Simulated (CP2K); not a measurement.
**TaRu: 6 runs along one coordinate**

System: TaRu (Cmmm, 2 atoms in the cell).
Method: Kohn-Sham DFT of a periodic cell, PBEsol, GTH-PBE with UZH-TZVP basis, no spin polarisation (CP2K 2026.2).

The 6 runs differ only in the geometry, by an even scaling of the cell at fixed fractional positions. The structure derives from a Materials Project entry.

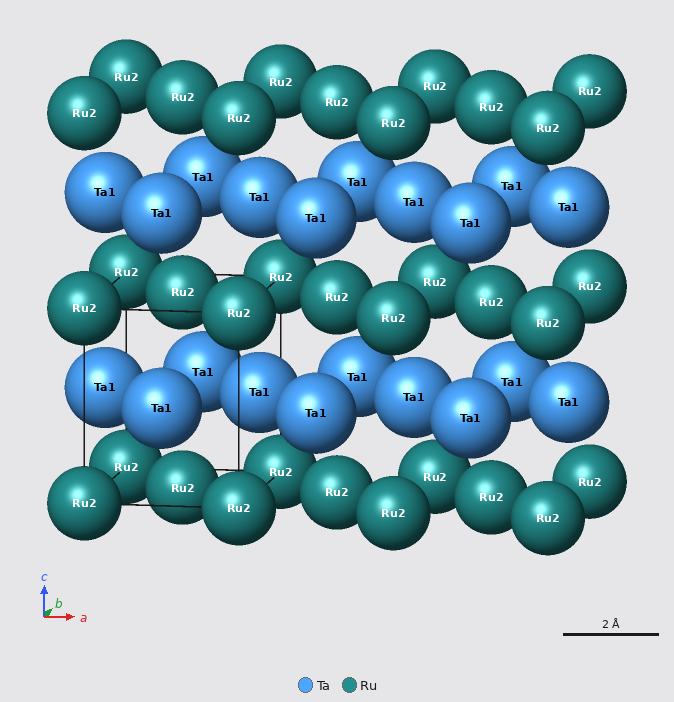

Figure 1. The structure of run 4 (spheres-only view of the cell 2 times as large as that of the calculation, set on its symmetry axes, repeated 3 × 1 × 2, seen at an oblique angle; atoms are numbered from 1 in the order of the input). An atom can appear more than once, as a periodic image.

**Input of run 4**
```
&GLOBAL
  PROJECT taru_eos
  RUN_TYPE ENERGY_FORCE
  PRINT_LEVEL LOW
&END GLOBAL
&FORCE_EVAL
  METHOD QS
  STRESS_TENSOR ANALYTICAL
  &DFT
    BASIS_SET_FILE_NAME BASIS_MOLOPT_UZH
    POTENTIAL_FILE_NAME POTENTIAL_UZH
    WFN_RESTART_FILE_NAME previous-RESTART.kp
    &MGRID
      CUTOFF 450
      REL_CUTOFF 60
      NGRIDS 5
    &END MGRID
    &QS
      METHOD GPW
      EPS_DEFAULT 1.0E-10
    &END QS
    &KPOINTS
      SCHEME MONKHORST-PACK 10 10 7
      GAMMA_CENTERED T
      SYMMETRY T
      SYMMETRY_BACKEND SPGLIB
    &END KPOINTS
    &SCF
      SCF_GUESS RESTART
      EPS_SCF 1.0E-6
      MAX_SCF 100
      ADDED_MOS 16
      CHOLESKY OFF
      EPS_EIGVAL 1.0E-7
      &DIAGONALIZATION ON
        ALGORITHM STANDARD
      &END DIAGONALIZATION
      &MIXING ON
        METHOD BROYDEN_MIXING
        ALPHA 0.4
        BETA 1.5
        NBUFFER 8
      &END MIXING
      &SMEAR ON
        METHOD FERMI_DIRAC
        ELECTRONIC_TEMPERATURE 580.23
      &END SMEAR
    &END SCF
    &XC
      &XC_FUNCTIONAL
        &GGA_X_PBE_SOL
        &END GGA_X_PBE_SOL
        &GGA_C_PBE_SOL
        &END GGA_C_PBE_SOL
      &END XC_FUNCTIONAL
    &END XC
    &PRINT
      &KPOINTS ON
      &END KPOINTS
      &MULLIKEN ON
      &END MULLIKEN
      &MO ON
        ENERGIES T
        OCCUPATION_NUMBERS T
        &EACH
          QS_SCF 0
        &END EACH
        ADD_LAST NUMERIC
      &END MO
    &END PRINT
  &END DFT
  &SUBSYS
    &CELL
      ABC 2.8859139319 2.8859139318 4.1899895186
      ALPHA_BETA_GAMMA 90.0000000000 90.0000000000 109.5250180225
      PERIODIC XYZ
    &END CELL
    &COORD
      Ta  0.9606941559 1.3599806570 2.0949947593
      Ru  0.0000000000 0.0000000000 0.0000000000
    &END COORD
    &KIND Ta
      BASIS_SET TZVP-MOLOPT-PBE-GTH-q13
      POTENTIAL GTH-PBE-q13
    &END KIND
    &KIND Ru
      BASIS_SET TZVP-MOLOPT-PBE-GTH-q16
      POTENTIAL GTH-PBE-q16
    &END KIND
    &PRINT
      &ATOMIC_COORDINATES ON
      &END ATOMIC_COORDINATES
      &CELL ON
      &END CELL
    &END PRINT
  &END SUBSYS
  &PRINT
    &FORCES ON
    &END FORCES
    &STRESS_TENSOR ON
    &END STRESS_TENSOR
  &END PRINT
&END FORCE_EVAL
```

Command:
```bash
OMP_NUM_THREADS=1 cp2k.psmp -i taru_eos.inp -o taru_eos.out
```

Lattice vectors (Å) and fractional positions of run 4:
```
   2.885914    0.000000    0.000000
  -0.964526    2.719961    0.000000
   0.000000    0.000000    4.189990
Ta  0.500000  0.500000  0.500000
Ru  0.000000  0.000000  0.000000
```

Run 2 has the same physical settings and fractional positions; its lattice vectors (Å) are:
```
   2.828180    0.000000    0.000000
  -0.945230    2.665547    0.000000
   0.000000    0.000000    4.106167
```

**Results, with one run withheld**

```tsv
run	volume per atom (Å³)	free energy per atom, from the lowest run given (meV)	pressure (GPa)
1	15.155	8.91	8.09
2	15.477	?	?
3	15.800	0.00	−3.25
4	16.445	32.03	−12.34
5	16.767	60.81	−16.18
6	17.090	96.89	−19.62
```

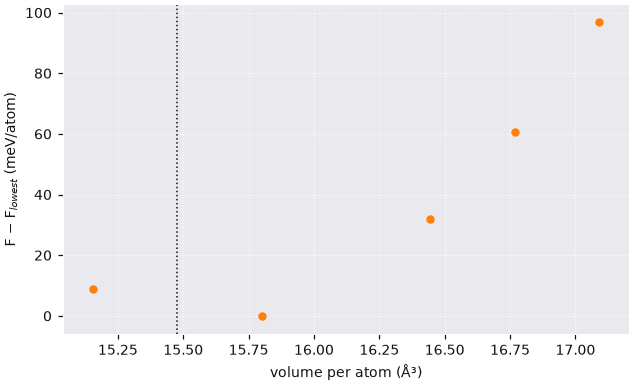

Figure 2. Free energy per atom of the runs given; the dotted line marks run 2.

What should run 2 give?

A cubic polynomial in V^(−2/3) (the Birch–Murnaghan form), fitted to the 5 runs given, misses them by at most 0.03 meV per atom. With x = V^(−2/3) − 0.15602 Å⁻², it reads F = 17.163 − 9238.8 x + 1.1037e+06 x² + 1.494e+06 x³ (meV per atom). At run 2 it gives −1.25 meV per atom, and the run itself gives −1.24. The slope of the fit gives a pressure −dF/dV of 2.12 GPa there, and the run prints 2.11 GPa. The fit has its minimum at 15.600 Å³ per atom, where V d²F/dV² gives 263 GPa. Cell shape and fractional positions are held, so this is the stiffness under even scaling; the relaxed bulk modulus wasn't computed.

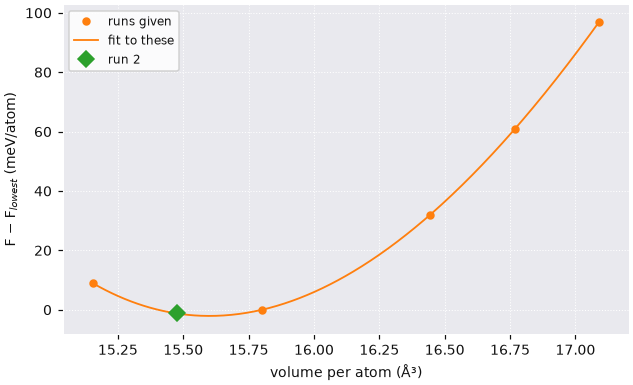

Figure 3. The fit and the withheld run.

**Some lines of the output (run 2)**
```
[...]
 CELL| Volume [angstrom^3]:                                            30.954949
 CELL_REF| Volume [angstrom^3]:                                        30.954949
                        Smear method:                                FERMI_DIRAC
  Step     Update method      Time    Convergence         Total energy    Change
  Fermi energy:                                                 0.59227048476095
  Total energy:                                              -152.21796543640497
  Total energy (extrapolated to T->0):                       -152.21763787375042
 MO| E(Fermi):            0.592270 a.u.         16.116500 eV
```

Notes: Spin–orbit coupling is left out, which matters for Ta.

Time and hardware: 6 timed runs behind this (PBEsol single point; inputs of 2 atoms) took 2.6 to 2.9 min of wall time each (median 2.9 min), on one thread of Arm Neoverse V1. The hosts were shared with other jobs, which can slow a run.
